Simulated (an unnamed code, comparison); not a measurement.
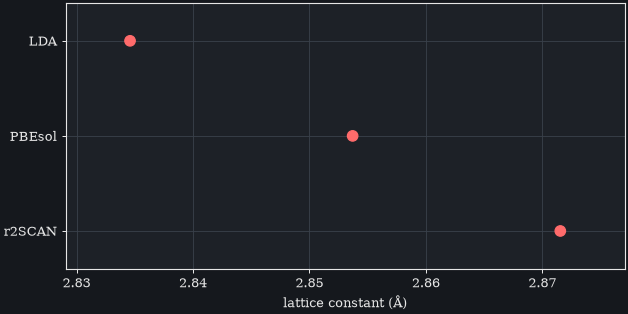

The plot gives the lattice constant a (Pmmn, standard setting) of RuB₂ (orthorhombic), space group Pmmn (No. 59) by several levels of theory; the measured value is left out.

Computed with the unnamed code: density functional and related methods for the ideal system with static nuclei, beside a published experiment.

The measurement: powder XRD, Rietveld; polycrystalline powder.

Settings: LDA: 420 eV, k mesh 12×8×10, own relaxed cell; PBEsol: 420 eV, k mesh 12×8×10, own relaxed cell; r2SCAN: 500 eV, k mesh 12×8×10, own relaxed cell.

### Where does the measured value lie?

The measured value is 2.8657 ± 0.0003 Å. Nearest: r2SCAN. From nearest to farthest: r2SCAN 2.872 (+0.2 %); PBEsol 2.854 (−0.4 %); LDA 2.835 (−1.1 %) (values in Å). The measurement lies within the span of the levels.

Keep in mind: about the measurement and the calculation: same cell edge; the paper's b is a in the standard setting, matched by axis and size.

Notes kept with the whole set of runs made for this paper; some concern runs or levels that aren't shown here:
- Plain PBE (with or without D3, U or spin-orbit coupling) is not among the levels shown.

Time and hardware: 8 of the runs behind this (unnamed code; inputs of 6 atoms) needed 2.1 s to 44 min of wall time each (median 2.8 min), on 2 to 4 threads of Arm Neoverse V2 or Intel Xeon at 2.5 GHz (Skylake/Cascade Lake). The hosts were shared, so the times are rough. The unnamed code was a development build.
